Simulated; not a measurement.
Start from this file.

```
B As
1.0
     4.78383    0.00000    0.00000
     0.00000    4.78383    0.00000
     0.00000    0.00000    4.78383
B As
4 4
Direct
  0.00000 0.00000 0.00000
  0.00000 0.50000 0.50000
  0.50000 0.00000 0.50000
  0.50000 0.50000 0.00000
  0.25000 0.25000 0.75000
  0.25000 0.75000 0.25000
  0.75000 0.25000 0.25000
  0.75000 0.75000 0.75000
```

### What crystal do these data define?

The stoichiometry is BAs. The atoms follow space group F-43m (No. 216); the Bravais lattice is face-centred cubic. It belongs to the family called zinc blende (sphalerite type). Content of the cell: 4 B, 4 As (Z = 4). Each B atom is coordinated by four As in a tetrahedral arrangement at 2.07 Å. Each As atom has four B in a tetrahedral arrangement at 2.07 Å around it. The bonds build a three-dimensional framework.

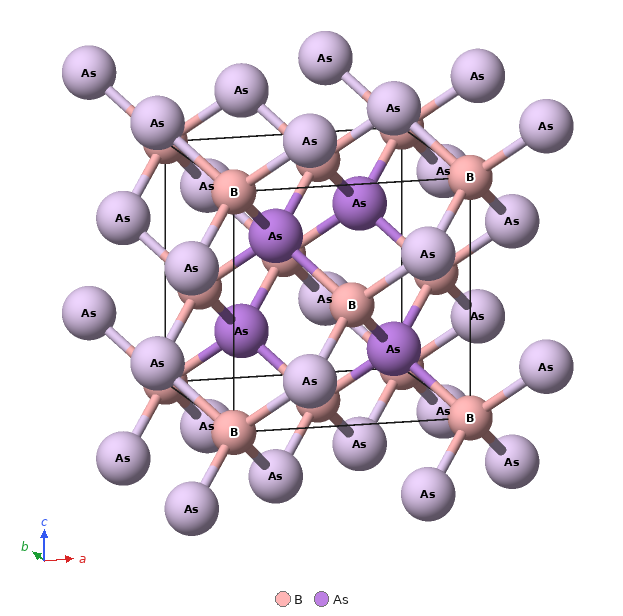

A ball-and-stick rendering, viewed slightly off an axis. The edges of the conventional unit cell are marked. Bonds that leave the box are completed with the atoms at their other ends, in fainter colours.

The cell started as a structure as deposited in the Crystallography Open Database. Earlier steps of the study may have refined or changed the cell and positions. The program was used for an electronic-structure calculation on it.

A run of the r2SCAN single point behind this (2 atoms in its input) took 39 s on one thread of Arm Neoverse V1, with a peak memory of 0.37 GiB. Launch command: `dft run input.yaml --threads 1 --pin off --max-ram 2560MiB --backend cpu --events-out ev --progress --plain --runs-dir out`. The host was shared, so the time is rough. The program was a development build.
